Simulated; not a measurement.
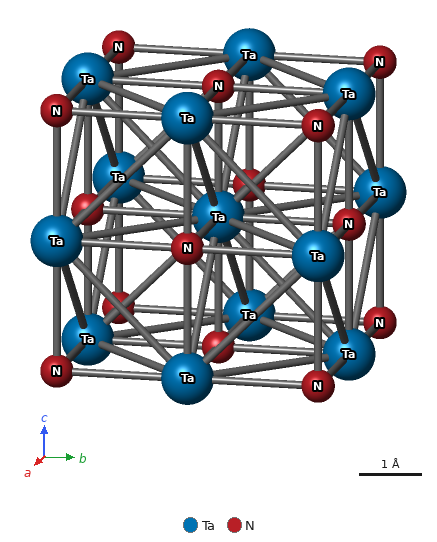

Fig. 1: The input geometry (ball-and-stick view of the cell 4 times as large as that of the calculation, set on its symmetry axes, seen slightly off an axis).

Run report: TaN, band-structure calculation

The run: band-structure calculation of TaN (2 atoms in the cell). Method and program: DFT r2SCAN, scalar-relativistic, plane waves, PAW, no spin polarisation.

The structure derives from an entry of the Crystallography Open Database.

### Output
```
scf.n_extra_bands = 6 over 9 filled bands (N_el = 18.0): the run solves 15 bands
Engine: dft, aarch64-unknown-linux-gnu
Pseudopotentials: kind: paw
Pseudopotential: Ta, paw, valence charge 13, recommended cutoff 500 eV (meta_gga), Ta.paw
Pseudopotential: N, paw, valence charge 5, recommended cutoff 500 eV (meta_gga), N.paw
Functional definition: r2SCAN
  parameter k0 = 0.174
  parameter k1 = 0.065
  parameter a1 = 4.9479
  exchange = r2scan_x(k0 = k0, k1 = k1, a1 = a1)
  correlation = r2scan_c
Crystal: 2 atoms, lattice volume = 21.246 Å³
Basis set: ecut = 500 eV, 537 PW (Γ), exchange–correlation on 96×96×96 points (64 copies of the dense FFT grid, shifted against one another)
Bands: 15, of which v1, the nominal top of the filled ones, is band 9 counted from 1 (8 counted from 0)
Symmetry: 48 space group operations
Space group: Fm-3m (ITA 225), of the structure as read, at distance tolerance 2.8e-5 Å
k-points: 145 of 4096
Non-local potential: Ta, projectors of the file, l = 0: 3, l = 1: 2, l = 2: 2, l = 3: 1
Non-local potential: N, projectors of the file, l = 0: 2, l = 1: 2, l = 2: 1
PAW form: soft (Blöchl's): semilocal exchange-correlation on the pseudo side does not see the compensation charge
PAW frozen core: Ta, regenerated for the run's functional (the file was generated under x = pbe(κ = 0.804, μ = 0.2195149727645171), c = pbe(β = 0.06672455060314922))
PAW frozen core: N, regenerated for the run's functional (the file was generated under x = pbe(κ = 0.804, μ = 0.2195149727645171), c = pbe(β = 0.06672455060314922))
PAW one-centre angular grid: Ta, 590 points (default); XC on 160 Gauss nodes
PAW one-centre angular grid: N, 302 points (default); XC on 160 Gauss nodes
Initial density: superposition of atomic densities (neutral atoms: chi_scale 0, normalization atom), corrected by the library's trained network
Initial wavefunctions: pseudopotential atomic-orbital guess
Functional: x = r2scan, c = r2scan; τ floored in thin density (d = 2e-4 eV/Å³)
SCF iter   1: F=—  HF=-10330.981661 eV  |F-HF|=—  |Δ(HF+E_count)|=         —  Δρ=7.34e-3  dr2=3.69e-3  dr2_τ=1.33e-1  ethr=1.77e-3  ⟨swp⟩=5.9  Hψ=12282  notcnv=0  defer=1
preconditioner: auto → none  [metal: Δε(μ)=0.011 eV  Ē_g=13.915 eV  σ=0.100 eV  W_gap=0.06  n_scr=8 (ndim 8)  ℏωp=25.5 eV  f_vac=0.000  D(μ)=1.11/eV (n_scr^D=14)  sad-step TF]
SCF iter   2: F=—  HF=-10331.053208 eV  |F-HF|=—  |Δ(HF+E_count)|=   7.15e-2  Δρ=6.25e-3  dr2=5.35e-3  dr2_τ=3.06e-4  ethr=2.05e-5  ⟨swp⟩=2.0  Hψ=5180  notcnv=0  defer=185
SCF iter   3: F=—  HF=-10331.053641 eV  |F-HF|=—  |Δ(HF+E_count)|=   4.33e-4  Δρ=3.77e-3  dr2=1.06e-3  dr2_τ=2.88e-4  ethr=2.05e-5  ⟨swp⟩=2.0  Hψ=2677  notcnv=0  defer=185
SCF iter   4: F=—  HF=-10331.054313 eV  |F-HF|=—  |Δ(HF+E_count)|=   6.72e-4  Δρ=2.43e-3  dr2=1.33e-3  dr2_τ=9.49e-5  ethr=5.91e-6  ⟨swp⟩=2.6  Hψ=3158  notcnv=0  defer=185
SCF iter   5: F=—  HF=-10331.054013 eV  |F-HF|=—  |Δ(HF+E_count)|=   3.00e-4  Δρ=2.65e-4  dr2=1.47e-5  dr2_τ=8.32e-7  ethr=5.91e-6  ⟨swp⟩=2.0  Hψ=2635  notcnv=0  defer=185
SCF iter   6: F=—  HF=-10331.054016 eV  |F-HF|=—  |Δ(HF+E_count)|=   3.20e-6  Δρ=1.31e-4  dr2=4.24e-6  dr2_τ=2.13e-7  ethr=8.18e-8  ⟨swp⟩=2.3  Hψ=2674  notcnv=0  defer=185
SCF iter   7: F=—  HF=-10331.054016 eV  |F-HF|=—  |Δ(HF+E_count)|=   3.33e-9  Δρ=5.01e-5  dr2=5.93e-7  dr2_τ=3.06e-8  ethr=2.35e-8  ⟨swp⟩=2.2  Hψ=2621  notcnv=0  defer=185
SCF iter   8: F=-10331.054016 eV  HF=-10331.054016 eV  |F-HF|=2.38e-8  |Δ(HF+E_count)|=   1.26e-8  Δρ=1.51e-5  dr2=5.11e-8  dr2_τ=2.72e-9  ethr=5.56e-10  ⟨swp⟩=10.4  Hψ=13611  notcnv=0
SCF 1 converged in 8 iterations: F = -10331.054016 eV  dr2 = 5.11e-8
  greatest PAW one-centre occupation: 0.998 electrons in one spin orbital (limit 2), on the Ta atom at site 0 (counted from 0), in its partial waves of l = 0
```

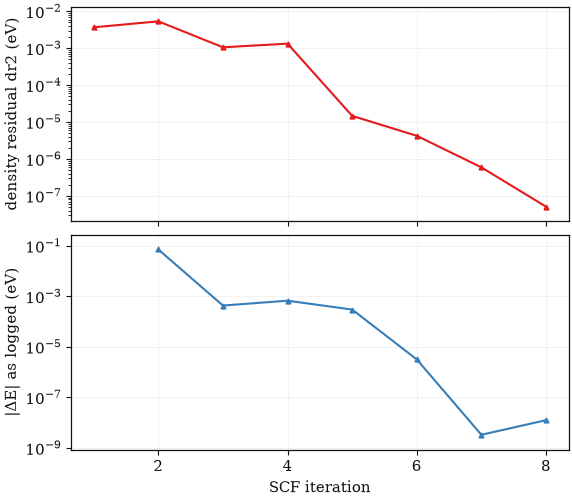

Fig. 2: Convergence of the self-consistent field: density residual dr2 and size of the energy change against the SCF iteration. The residual falls almost steadily, with no more than small rises.

```
NSCF: frozen V_eff on 86 k-points
NSCF: frozen V_eff on 413 k-points
SCF converged after 8 iterations
Free energy (F): -10331.054016 eV
Harris-Foulkes:  -10331.054016 eV  (|F-HF|=2.38e-8)
Internal energy: -10331.048521 eV  (E = F + TS)
E sigma→0 (E₀):  -10331.051268 eV
Entropy (-TS):   -0.005495 eV (-2.748 meV/atom)
Fermi energy:    21.786336 eV
--- Per-component energies (eV) ---
  E_band       = -59.628686
  E_kinetic    = 503.132960
  E_local      = -583.755327  (includes V_loc(G=0)·N_el)
  E_nonlocal   = 59.704887
  E_hartree    = 197.381506
  E_xc         = -265.837120
  E_vxc        = -308.759213  (∫ρ·V_xc dr)
  E_paw        = -8552.299321  (= ΣΔE_a)
  E_vpaw       = -140.672522  (= ΣTr[D̂ρ^β])
  E_aug_tail   = 0.000083  (compensation charges beyond the density's cutoff)
  E_vtau       = 15.959533  (kinetic-family band-sum trace: ∫τ·v_τ [+ j·A + Jᵃ·Aᵃ] dr)
  E_ewald      = -1688.590344
  E_core_change = -0.785845  (= ΣΔE_core)
  E_smearing   = -0.005495  (= −TS)
  E_closure    = 0.000000  (closes the sum)
  Σ components = -10331.054016   (vs F -10331.054016, Δ=0.00e0)
--- Forces (eV/Å), atoms counted from 1 ---
  atom   1  Ta     0.00000000    -0.00000000    -0.00000000
  atom   2  N     -0.00000000     0.00000000    -0.00000000
  max |Σ_I F_I| component: 4.02e-29 eV/Å
--- Stress (GPa, compression-positive) ---
       -0.001712      -0.000000      -0.000000
       -0.000000      -0.001712       0.000000
        0.000000      -0.000000      -0.001712
  P = ⅓ Tr σ = -0.0017 GPa (-0.017 kbar)
--- Band table (eV; the first three rows and the last of 145) ---
  k-point 0: bands = ["-49.6929", "-15.2813", "-15.2813", "-15.2813", "1.7972", "17.6391", "17.6391", "17.6391", "19.6337", "19.6337", "19.6337", "21.9698", "21.9698", "23.5550", "31.4818"]
  k-point 1: bands = ["-49.6906", "-15.3176", "-15.2844", "-15.2844", "1.8920", "17.1355", "17.3076", "17.3076", "19.7922", "19.7922", "19.8525", "22.3580", "22.3580", "23.8537", "31.7785"]
  k-point 2: bands = ["-49.6841", "-15.4198", "-15.2934", "-15.2934", "2.1659", "16.0831", "16.6013", "16.6013", "20.1705", "20.1705", "20.1991", "23.3194", "23.3194", "24.6213", "32.5985"]
  k-point 144: bands = ["-49.6125", "-15.8003", "-15.8003", "-15.6001", "3.6695", "13.9485", "14.6021", "14.6021", "21.5839", "21.5839", "25.3695", "26.0159", "26.6349", "32.4605", "34.2585"]
--- Löwdin populations: 2 sites ---
  site symbol       q [e]
     0     Ta     12.1651
     1      N      5.7588
  spilling = 0.004232 (of n_electrons = 18.000000)
--- Bader charges: 2 sites ---
  site symbol  charge [e]  shift [e]
     0     Ta      1.9468     0.0003
     1      N     -1.9468     0.0003
  estimated error of the sums over rays = 4.3e-4 e
```

### File bader_charges.tsv
```
# site	symbol	x_ang	y_ang	z_ang	partial_charge_e	electrons	volume_ang3	relative_density_drop	shared_charge_e	partial_wave_shift_e
# quadrature_error_electrons = 4.3e-4
0	Ta	2.1983	2.1983	2.1983	1.94683	71.05317	10.92	-	1.94683	0.00035
1	N	0.0000	0.0000	0.0000	-1.94683	8.94683	10.33	-	-1.94683	0.00035
```

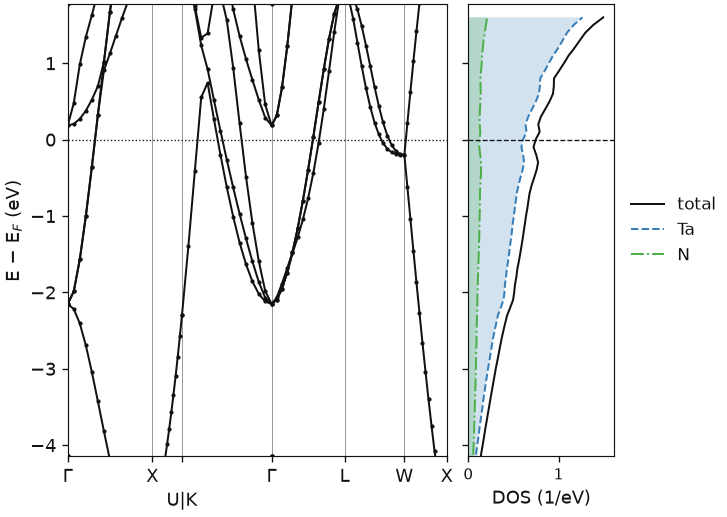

Fig. 3: Band structure along Γ–X–U|K–Γ–L–W–X and density of states (projected on Löwdin-orthogonalised atomic shells), with energies from the Fermi level. Bands cross the Fermi level: a metal at this level of theory.

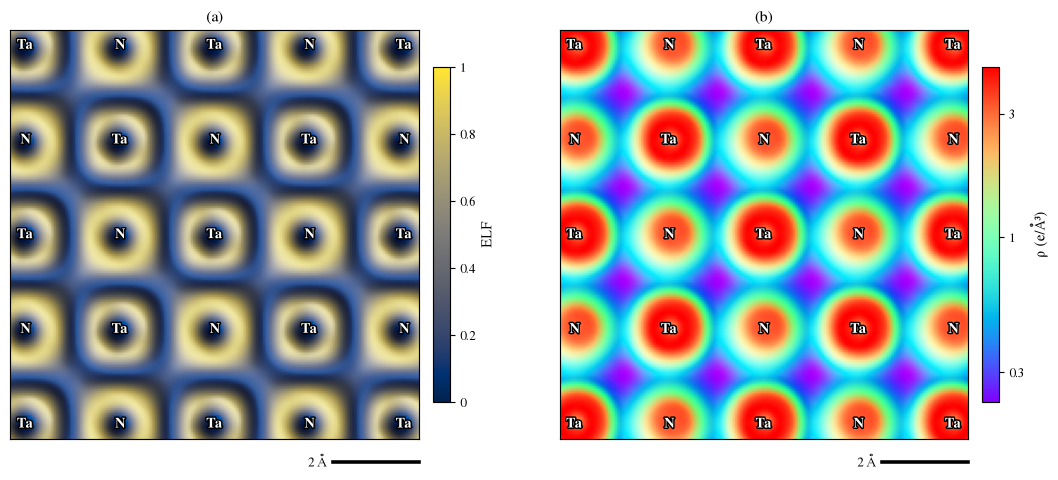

Fig. 4: (a) electron localisation function; (b) valence charge density (pseudo) on the (001) plane of the conventional cell. Atoms in the plane: Ta and N. Ta–N (2.20 Å): the density is about 0.53 e/Å³ at the midpoint; the ELF is about 0.15 at the midpoint; no shared pair; the contact is polar. Ta–Ta (3.11 Å): the density is about 0.23 e/Å³ at the midpoint; the ELF is about 0.20 at the midpoint; no localised pair between them. Away from the nuclei the density in this plane falls to 0.23 e/Å³ at its lowest. The strong features right at Ta lie inside the PAW spheres (semicore, d or f shells) and say nothing about bonding. Core electrons are frozen (PAW), so the fields are smoothed inside the atomic spheres.

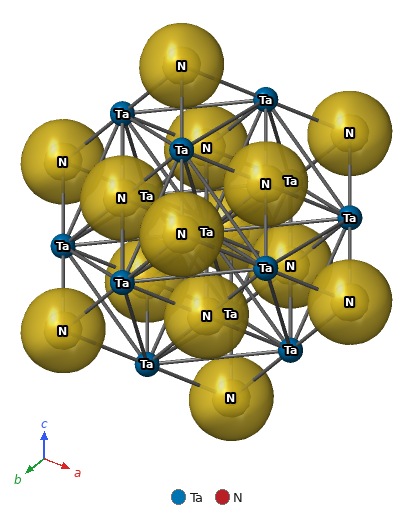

Fig. 5: Isosurface of the electron localisation function at 0.65 (yellow), seen at an oblique angle. Only the valence region is drawn (cores and ρ < 0.01 e/Å³ removed). Sticks mark near contacts. The outline is the cell set on symmetry axes. Values along the shortest contacts: Ta–N (2.20 Å): the ELF is about 0.15 at the midpoint; a polar contact without a shared pair, in a metal. Ta–Ta (3.11 Å): the ELF is about 0.20 at the midpoint (no shared electron pair).

This output came from the following input.

### Input file
```yaml
crystal:
  lattice:
    - [0.0, 2.1982663152, 2.1982663152]
    - [2.1982663152, 0.0, 2.1982663152]
    - [2.1982663152, 2.1982663152, 0.0]
  atoms:
    - { symbol: Ta, position: [0.5, 0.5, 0.5] }
    - { symbol: "N", position: [0.0, 0.0, 0.0] }
basis:
  ecutwfc: 500
kpoints:
  mp_grid: { grid: [16, 16, 16] }
  band_path:
    path:
      - [[0.0, 0.0, 0.0], [0.5, 0.0, 0.5], [0.625, 0.25, 0.625]]
      - [[0.375, 0.375, 0.75], [0.0, 0.0, 0.0], [0.5, 0.5, 0.5], [0.5, 0.25, 0.75], [0.5, 0.0, 0.5]]
    npoints: 14
hamiltonian:
  xc: r2scan
scf:
  occupations: { method: gaussian, width: 0.1 }
  n_extra_bands: 6
output:
  forces: true
  stress: true
  eigenvalues: true
  populations: true
  dos: { projected: true, de: 0.02, nscf_kmesh: { grid: [24, 24, 24] } }
  bader: true
  write_density: true
  write_potential: true
  elf: true
  volumetric_format: npy
```

Launch command:
```bash
dft run input.yaml --threads 1 --pin off --max-ram 2560MiB --backend cpu --events-out ev --progress --plain --runs-dir out
```

### Key numbers

- outcome: converged
- space group (tolerance 0.01 Å): Fm-3m (225)
- electrons treated: 18
- free energy: −10331.0540 eV
- Fermi energy: 21.786 eV
- gap on the k-point mesh: none (metallic)
- pressure: 0.00 GPa
- largest force (length of the vector): under 0.001 eV/Å
- hardware: 1 thread of Arm Neoverse V1, 24 GiB of memory available, shared host
- wall time: 32 s
- peak memory: 0.39 GiB

Spin–orbit coupling is left out, which matters for Ta.
